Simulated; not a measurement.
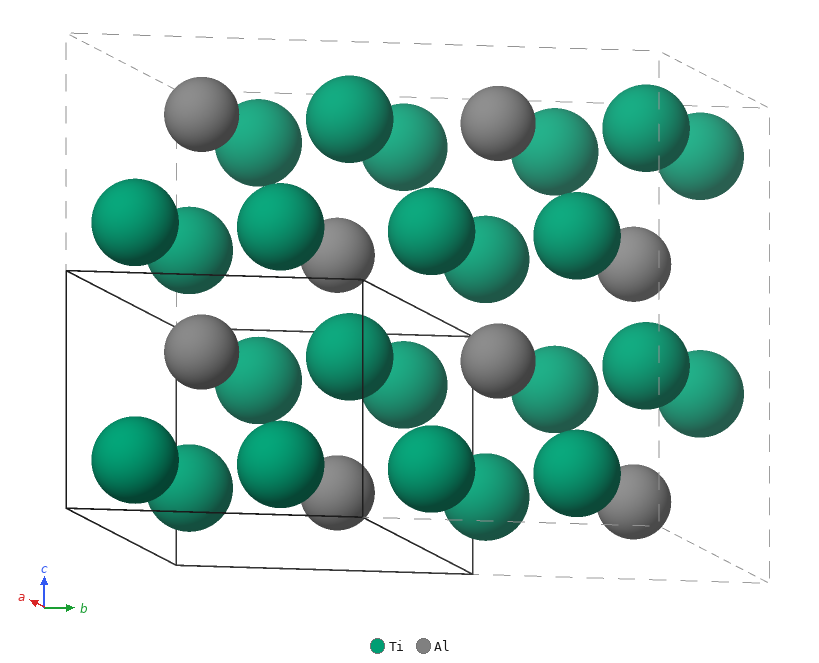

The crystal in a spheres-only representation, seen from a general direction. Shown are 1×2×2 repeats of the conventional unit cell, one of them outlined in solid lines. Cell: a = 5.688 Å, b = 5.688 Å, c = 4.608 Å, α = 90.00°, β = 90.00°, γ = 120.00°.

Give a description of the structure.

Chemical formula Ti3Al. Space group: P6_3/mmc (No. 194). Lattice: primitive hexagonal. In the cell are 6 Ti, 2 Al, which makes 2 formula units. Each Ti is bonded to eight Ti and four Al in an anticuboctahedral arrangement (about 2.8 to 2.9 Å to Ti, 2.8 Å to Al). Each Al has twelve Ti in an anticuboctahedral arrangement at about 2.8 Å.

It goes back to a structure as deposited in the Crystallography Open Database. The final geometry of a relaxation with DFT PBEsol, scalar-relativistic, plane waves, PAW is shown.

Cost: a run of the PBEsol cell relaxation behind this (8 atoms in its input) took 40 s of wall time on 2 threads of Intel Xeon Platinum 8259CL (Skylake/Cascade Lake), with a peak memory of 0.61 GiB. The host was shared, and the program was a development build.
